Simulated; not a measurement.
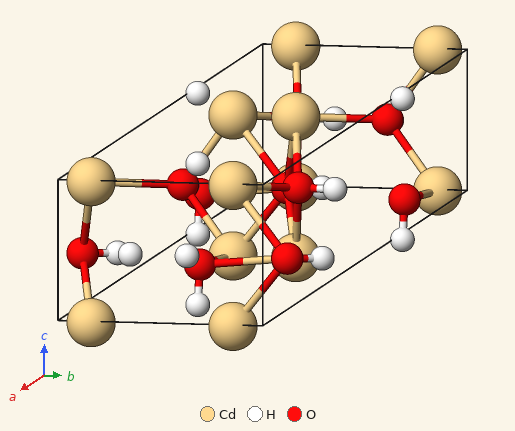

View along [111], drawn as a ball-and-stick model. The edges of the conventional unit cell are marked.

The cell is given by a = 6.52 Å, b = 10.17 Å, c = 3.41 Å, α = 90.00°, β = 119.76°, γ = 90.00°.

The composition is CdH$_{2}$O$_{2}$.

**What kind of lattice is this?**

Base-centred monoclinic.

**Give the coordination environment of H.**

One O at about 1.0 Å.

**What extended units do the bonds make?**

The bonds build a three-dimensional framework.

Source of the structure: a structure listed in the Materials Project. The structure drawn was relaxed with the program, DFT, r2SCAN+rVV10, plane waves, PAW.

Run time: the r2SCAN+rVV10 relaxation behind this (10 atoms in its input) took 5.8 min of wall time on 4 threads of Arm Neoverse V1, with a peak memory of 1.4 GiB. The host was shared with other jobs. The program was a development build.
